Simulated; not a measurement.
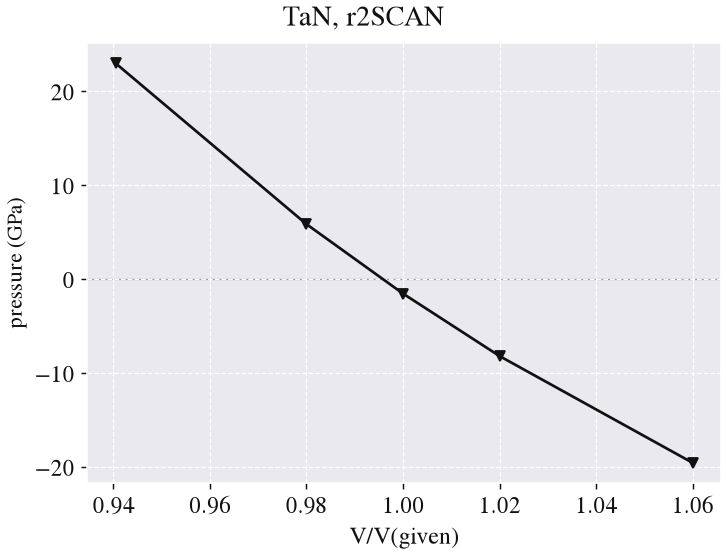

Computed with an electronic-structure code: periodic Kohn-Sham DFT of a crystal at fixed atoms, scaled to the stated factor times the given cell; pressure positive in compression. Level: r2SCAN.

| setting | value |
| --- | --- |
| method | all-electron LAPW |
| relativity | scalar |
| k mesh | 13×13×11 |
| occupations | Fermi–Dirac |
| smearing width | 0.05 eV |
| basis error target | 1 (meV/atom) |
| nucleus | Gaussian |

Cell as given: a = 2.940 Å, b = 2.940 Å, c = 2.890 Å, α = 90.00°, β = 90.00°, γ = 120.00°; 2 atoms.

**Figure.** Pressure against V/V(given) for TaN, space group P-6m2 (No. 187).

V(given) is 10.82 Å³/atom.

The pressure falls from 23.0 GPa at V/V(given) 0.941 to −19.6 GPa at 1.060, and changes sign near 0.996. The volume at zero pressure from a fit of the pressures is 10.8 Å³/atom. The bulk modulus from that fit is 360 GPa.

Note: no spin-orbit coupling on heavy atoms; the atomic fractions, and in a volume scan the shape, are frozen while scaling, which makes layered, chain and framework solids too stiff.

Cost: 5 timed runs behind this (inputs of 2 atoms) needed 96 s to 2 min of wall time each (median 1.7 min), on one thread (processor not recorded). The program was a development build.
